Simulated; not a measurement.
Read the following structure.

```cif
data_structure
_symmetry_space_group_name_H-M 'P 1'
_symmetry_Int_Tables_number 1
_cell_length_a 3.9087
_cell_length_b 3.9087
_cell_length_c 3.9087
_cell_angle_alpha 90.000
_cell_angle_beta 90.000
_cell_angle_gamma 90.000
_cell_volume 59.72
loop_
_atom_site_label
_atom_site_type_symbol
_atom_site_fract_x
_atom_site_fract_y
_atom_site_fract_z
_atom_site_occupancy
Na1 Na 0.00000 0.00000 0.00000 1
W1 W 0.50000 0.50000 0.50000 1
O1 O 0.50000 0.50000 0.00000 1
O2 O 0.00000 0.50000 0.50000 1
O3 O 0.50000 0.00000 0.50000 1
```

Question: Summarise the structure in words.

Answer: The structure is one of NaWO3. The structure has Pm-3m (No. 221) symmetry and a primitive cubic lattice. The arrangement is known as cubic perovskite. In the cell are 1 Na, 1 W, 3 O, which makes 1 formula unit. Na is linked to twelve O in a cuboctahedral arrangement at 2.76 Å. Each W has six O in an octahedral arrangement at 1.95 Å. Each O has four Na and two W in a distorted octahedral arrangement (2.76 Å to Na, 1.95 Å to W). The bonds build a three-dimensional framework.

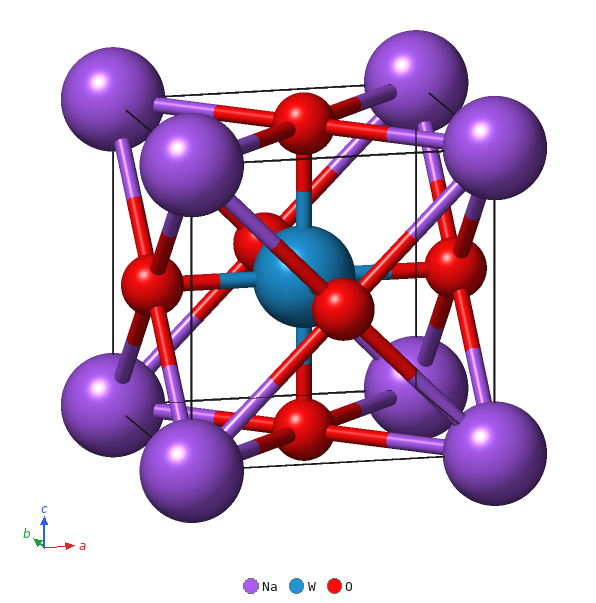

Ball-and-stick representation of a periodic structure, projected slightly off an axis. The edges of the conventional unit cell are marked. Colours: sodium purple, tungsten blue, oxygen red.

The structure comes from a structure as deposited in the Crystallography Open Database. The geometry was optimised with DFT PBE, scalar-relativistic, plane waves, PAW.

Cost: the PBE cell relaxation behind this (5 atoms in its input) took 10 s on one thread of Arm Neoverse V2. Command: `dft run input.yaml --threads 1 --pin off --max-ram 2560MiB --backend cpu --events-out ev --progress --plain --runs-dir out`. The host was shared, so the time is rough. The program was a development build.
